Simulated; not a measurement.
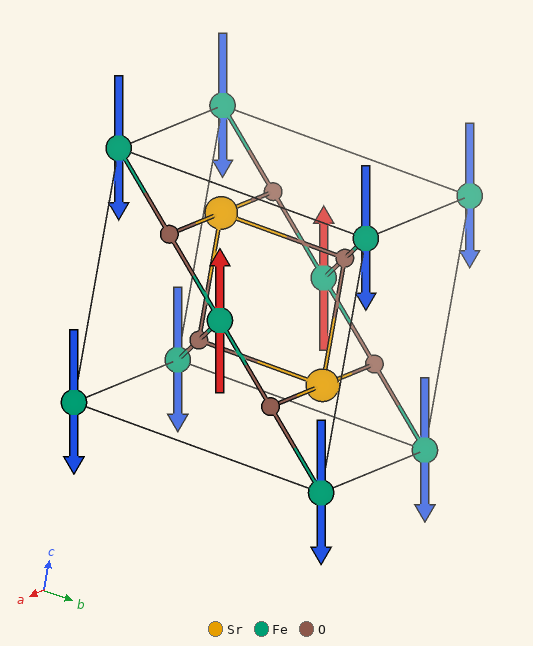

Shown here is a ball-and-stick view of the crystal, taken slightly off an axis. Thin lines show the cell (the run's own, in a reduced setting), with boundary atoms drawn in all their periodic places. Arrows are the site magnetic moments above 0.25 μB (those induced on non-metal atoms are left out); longer means larger, and red and blue are up and down (without spin-orbit coupling the axis itself is arbitrary).

This is the lowest state found for SrFeO$_{2}$. Results below were computed with an electronic-structure code, DFT, PAW plane waves, r2SCAN+U; the settings were plane-wave cutoff 500 eV, k-points about 0.29 Å⁻¹ apart, Fermi-Dirac smearing of 0.1 eV, U = 3.88 eV and J = 0.66 eV on Fe d, collinear spins.

Question: Characterise the magnetic order.

Answer: Antiferromagnetic (within this cell). Site moments: 1 Fe +3.4 μB and 1 Fe −3.4 μB. The net spin moment of the whole cell is 0.0 μB.

The structure is a structure as deposited in the Crystallography Open Database, scaled to 101.0 % of the listed volume; no relaxation was done. It was run through an electronic-structure code as a DFT input.

Time and hardware: the run behind this (8 atoms in its input) took 5.9 min of wall time on one thread (processor not recorded). The program was a development build.
